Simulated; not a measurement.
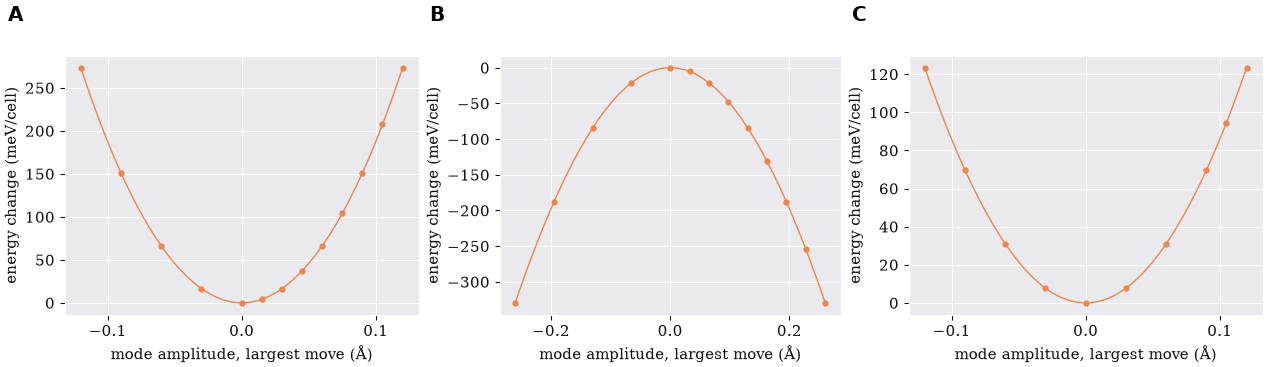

Each panel shows the energy change against mode amplitude for one of these solids: Sn, Fd-3m (No. 227), 36.9 Å³/atom; W, Im-3m (No. 229), 16.3 Å³/atom; W₃O, Pm-3n (No. 223), 14.6 Å³/atom.

Method: a normal mode of the cell frozen into a crystal at growing amplitude, by plane-wave density functional theory with PAW datasets, free energies less that of the undisturbed cell, pressure positive in compression; scalar-relativistic. Level: PBE, no spin polarisation.

Which panel belongs to which solid?

Answer. A is W (energy change from 0.0 meV/cell to 273.4 meV/cell); B is W₃O (energy change from −329.5 meV/cell to 0.0 meV/cell); C is Sn (energy change from 0.0 meV/cell to 123.4 meV/cell).

For W, limits of the calculation: reference crystal is not relaxed.

For W₃O, limits of the calculation: no spin polarisation, a magnetic state may lie lower.

Timing: 24 of the runs behind this (PBE single point; inputs of 2 to 8 atoms) took 6 s to 1.8 min of wall time each (median 51 s), on 2 threads of AMD EPYC (Zen 3) or Intel Xeon at 2.5 GHz (Skylake/Cascade Lake). The hosts were shared, so the times are rough. The program was a development build.
